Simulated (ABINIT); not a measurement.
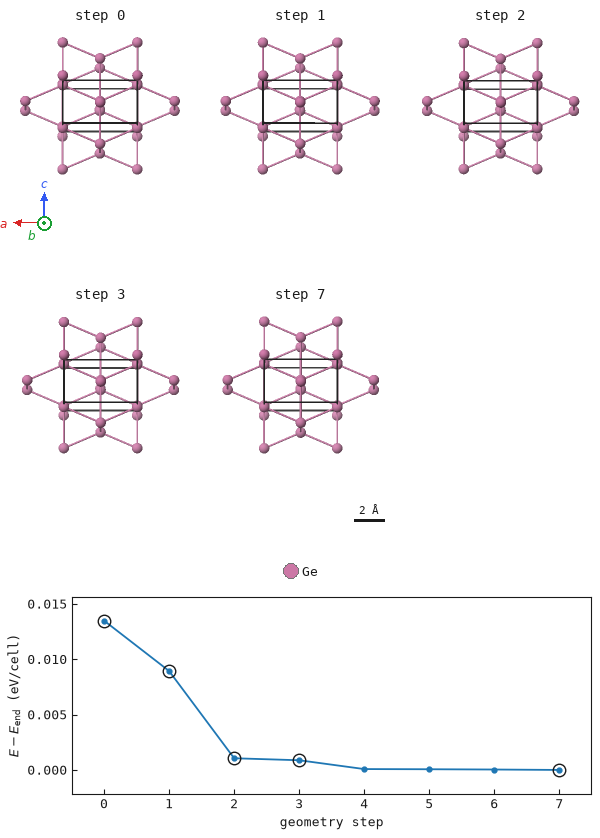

Frames of a relaxation of solid Ge (set up in Imma), marked on the history of the run. The picture is a ball-and-stick view of the conventional cell (2 times the calculation's cell), seen from a free direction. Lengths and directions refer to the drawn axes.

The run lets cell and atoms move.

Computed with Kohn-Sham DFT of a periodic cell, PBEsol, PseudoDojo NC SR PBEsol v0.4.1 standard (ABINIT).

Input
```
# Pseudopotentials
pp_dirpath "./"
pseudos "Ge.upf"

# Structure
acell 3*1.0 Angstrom
rprim
    -2.4958980000     2.6508630000     1.4369470000
     2.4958980000    -2.6508630000     1.4369470000
     2.4958980000     2.6508630000    -1.4369470000
ntypat 1
znucl 32
natom 2
typat 1 1
chkprim 0
chksymtnons 0
tolsym 1.0e-6
xred
   0.3140570000   0.0640570000            1/4
   0.6859430000   0.9359430000            3/4

# Plane-wave basis
ecut 39.0
ecutsm 0.5

# k points
kptopt 1
ngkpt 8 8 8
nshiftk 1
shiftk 0.0 0.0 0.0

# Exchange and correlation
ixc -116133

# Bands and occupations
nband 18
occopt 3
tsmear 0.05 eV

# SCF cycle
nstep 80
tolvrs 1.0e-12

# Output
iomode 3
prteig 0
prtebands 0
prtwf 0
prtden 0

# Relaxation
ionmov 2
optcell 2
ntime 50
tolmxf 2.0e-5
dilatmx 1.08
```

Command:
```bash
abinit run.abi > log 2>&1
```

Describe the path.

The run was cut off at its time limit before it had confirmed the relaxation, so the last structure need not be the relaxed one. The largest moves relative to the cell, 0.006 Å, are those of Ge atoms. The drawn cell changes as follows: a 4.992 → 4.889 Å (−2.1 %), b 5.302 → 5.218 Å (−1.6 %), c unchanged at 2.874 Å; the volume changes by −3.6 %. Some distances before and after: Ge–Ge 2.715 → 2.663 Å, Ge–Ge 2.676 → 2.637 Å. The space group stays Imma (No. 74). After 7 geometry steps the energy has fallen by 13.5 meV per cell of the calculation. Largest force component: 0.02 eV/Å at the start, 0.018 eV/Å at the end. Pressure: −2.55 GPa at the start and 0.12 GPa at the end. From step 0 to 1: volume −0.8 %, energy −4.5 meV per cell of the calculation. From step 1 to 2: volume −3.0 %, energy −7.9 meV per cell of the calculation. From step 2 to 3: energy −0.2 meV per cell of the calculation. From step 3 to 7: energy −0.9 meV per cell of the calculation.

Timing: the PBEsol cell relaxation behind this (2 atoms in its input) was stopped at its time limit after 25 min of wall time on one thread of Arm Neoverse V2. The host was shared with other jobs, which can slow a run.
